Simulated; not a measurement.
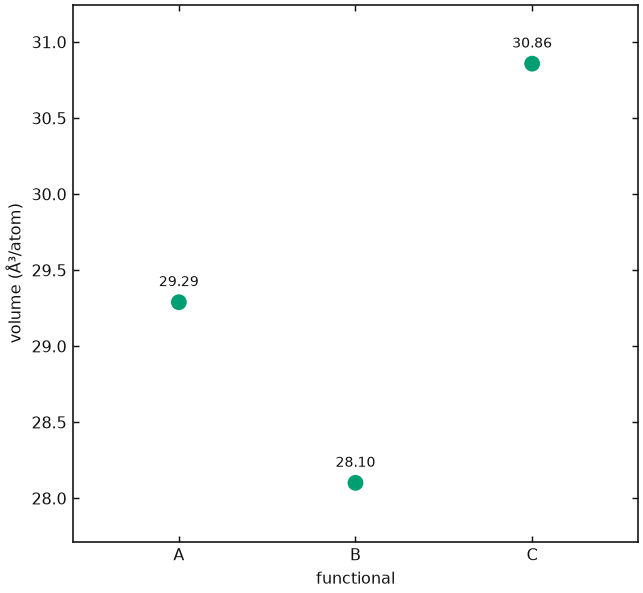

The plot gives the computed volume by functional for BaSn₅, space group P6/mmm (No. 191). The labels are replaced by letters. In alphabetical order the cases are: LDA; PBE; PBE+D3(BJ).

Cell as given: a = 5.387 Å, b = 5.387 Å, c = 7.313 Å, α = 90.00°, β = 90.00°, γ = 120.00°; 6 atoms.

Calculation: volume and cell lengths of one structure relaxed by several density functionals; plane waves with PAW datasets, Γ-centred k mesh. All runs: no spin polarisation.

- occupations: Gaussian
- smearing width: 0.1 eV

The space group named is that of the starting cell.

**Which letter stands for which functional?**

A: PBE+D3(BJ) (29.3 Å³/atom); B: LDA (28.1 Å³/atom); C: PBE (30.9 Å³/atom).

Cost: 3 of the runs behind this (inputs of 6 atoms) took 99 s to 1.9 min of wall time each, on 2 threads of Arm Neoverse V1. The hosts were shared with other jobs. The program was a development build.
